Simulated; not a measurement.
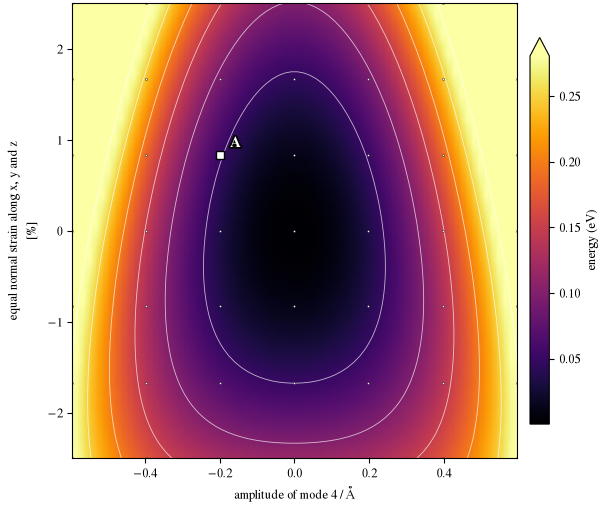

CdTe (F-43m, No. 216; 4 atoms in the cell). 
- The energy is mapped over a normal mode and a strain (zone-centre modes of the 4-atom cell of this scan, which folds in the wave vector (0, 1/2, 1/2) of the primitive cell).
- The first coordinate is: amplitude of mode 4 (35 cm⁻¹), largest displacement in the unstrained cell; the second: equal normal strain along x, y and z.
- Nothing is relaxed (the pattern is fixed in fractional coordinates).
- The grid has 7 × 7 points; 28 points were computed and 21 follow by symmetry.
- Points are written as (first, second).
- Energies are in eV per cell, from the lowest grid point.
- Level of theory: DFT LDA, scalar-relativistic, plane waves, PAW. Settings: cutoff 420 eV, k-mesh 6×6×4 in the order of the run's cell vectors, gaussian smearing 0.05 eV, no spin polarisation.

In the figure: a smooth colour map with a few white contour lines, dots at the grid points, one colour for all values above the top of the scale, the point A. Between grid points the surface is interpolated.

**Is A at rest? If not, where is it pushed?**

A, at (−0.198 Å, 0.83 %), is not a stationary point. The computed force is 0.42 eV for each Å towards larger values of the first coordinate and 0.035 eV for each 1 % towards smaller values of the second coordinate.

Cost: the run behind this (4 atoms in its input) needed 16 min of wall time on one thread of Arm Neoverse N1. Launch command: `dft run input.yaml --threads 1 --pin off --max-ram 2048MiB --backend cpu --events-out ev --progress --plain --runs-dir out`. The host was shared, so the time is rough. The program was a development build.
